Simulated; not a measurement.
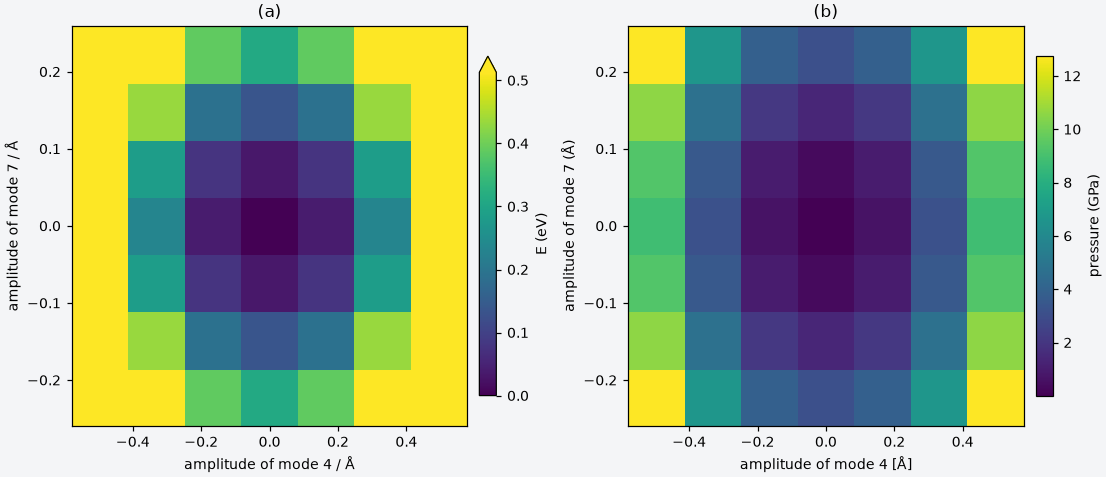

TePt (P6_3/mmc, No. 194; 4 atoms in the cell). The energy is mapped over two normal modes frozen in (zone-centre modes of the 4-atom cell of this scan). The first coordinate is: amplitude of mode 4 (41 cm⁻¹), largest displacement; the second: amplitude of mode 7 (114 cm⁻¹), largest displacement. Nothing is relaxed (the cell and all other modes fixed). The grid has 7 × 7 points; 16 points were computed and 33 follow by symmetry. Points are written as (first, second). Energies are in eV per cell, from the lowest grid point. Theory: DFT LDA, scalar-relativistic, plane waves, PAW. Settings: cutoff 420 eV, k-mesh 12×12×8 in the order of the run's cell vectors, gaussian smearing 0.15 eV, no spin polarisation.

Panel (a) is the energy; panel (b) is the computed pressure, in GPa.

The picture shows one coloured cell a grid point, one colour for all values above the top of the scale.

**How does the pressure vary over the map, and what is it at the lowest grid point?**

It runs from 0.0 GPa at (0.000 Å, 0.000 Å) to 12.7 GPa at (−0.496 Å, −0.222 Å). At the lowest grid point, (0.000 Å, 0.000 Å), it is 0.0 GPa.

PAW datasets: the set soft_1.

Run time: the run behind this (4 atoms in its input) took 13 min on 2 threads of Arm Neoverse V2. Command: `dft run input.yaml --threads 2 --pin off --max-ram 4096MiB --backend cpu --events-out ev --progress --plain --runs-dir out`. The host was shared, and the program was a development build.
